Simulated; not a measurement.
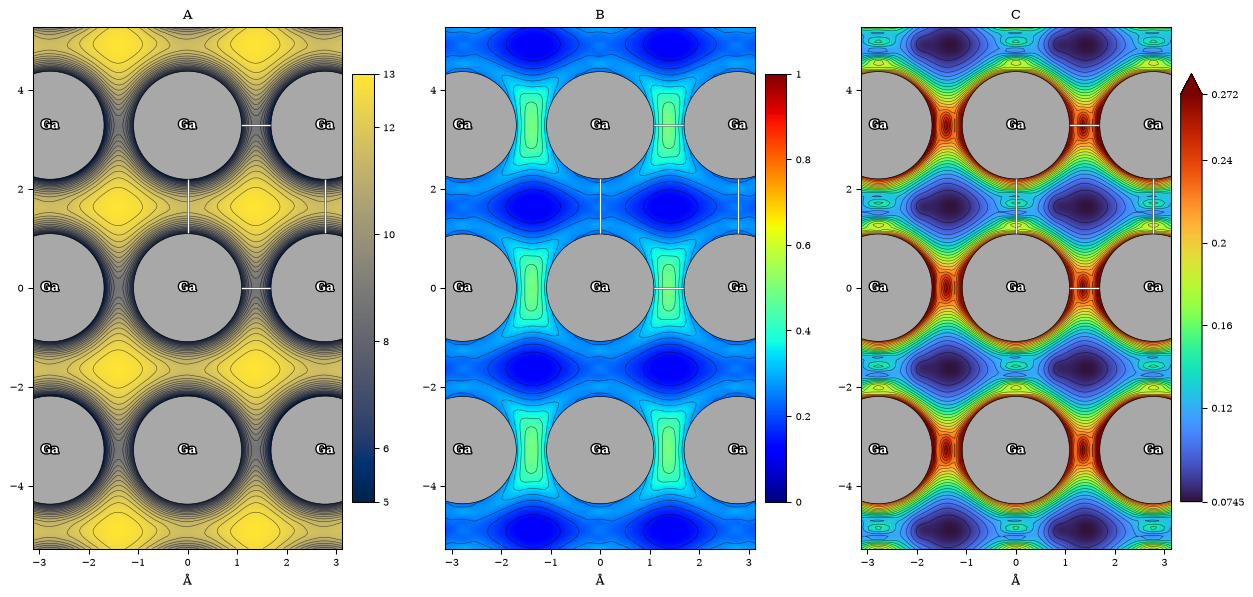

Ga: 3 fields on the (001) plane of the conventional cell, with unlabelled colour scales. Grey discs cover the atomic cores.

Space group P2₁/m; a cell that goes back to a database of computed crystals (as listed there, or changed since), not necessarily the ambient phase.

Theory: Kohn-Sham DFT of a periodic cell, PBE0, built-in PAW.

> Which field does each panel show? The fields are: electron localisation function, electrostatic potential energy of an electron and valence pseudo-density.

Panel A: electrostatic potential energy of an electron (low next to the atoms, rising into the space between them). Panel B: electron localisation function. Panel C: valence pseudo-density. From the grid: Ga–Ga (2.78 Å): ρ at the midpoint is about 0.27 e/Å³; the ELF is about 0.50 at the midpoint.

Time and hardware: a run of the PBE0 single point behind this (2 atoms in its input) needed 57 s of wall time on 2 threads of Intel Xeon at 2.5 GHz (Skylake/Cascade Lake), with a peak memory of 0.94 GiB. The host was shared, so the time is rough. The program was a development build.
